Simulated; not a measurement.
System: Na₂Se, space group Fm-3m (No. 225).

Starting cell:
```yaml
crystal:
  lattice:
    - [0.00000, 3.38513, 3.38513]
    - [3.38513, 0.00000, 3.38513]
    - [3.38513, 3.38513, 0.00000]
  atoms:
    - { symbol: Na, position: [0.25000, 0.25000, 0.25000] }
    - { symbol: Na, position: [0.75000, 0.75000, 0.75000] }
    - { symbol: Se, position: [0.00000, 0.00000, 0.00000] }
```

Calculation: Born effective charges by linear response at the zone centre, in units of the proton charge, Cartesian axes of the given cell; DFT, PBEsol, plane waves, PAW. Level: PBEsol, no spin polarisation.

```tsv
setting	value
periodic directions	3
potentials	PAW
wave cutoff	420 eV
k mesh	6×6×6
```

Describe the result: the mean Born effective charge of each atom. The cases: Na 1; Na 2; Se.

The largest in size is that of Se, −1.94 e, and the charges add up to 0.00 e. The charges are isotropic.

```
atom  mean Born effective charge (e)
Na 1                           0.968
Na 2                           0.968
  Se                          -1.936
```

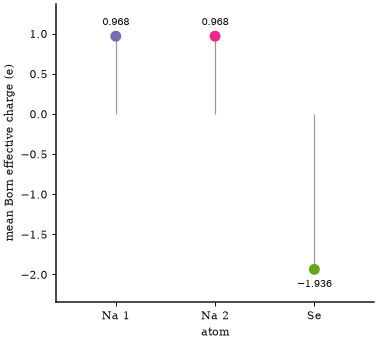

Limits of the calculation: field response not settled on the k mesh.

Timing: the PBEsol phonon run behind this needed 64 s (wall time) on 2 threads (processor not recorded). The command was `dft run input.yaml --threads 2 --pin off --max-ram 2211MiB --backend cpu --events-out ev --progress --plain --runs-dir out`. The program was a development build.
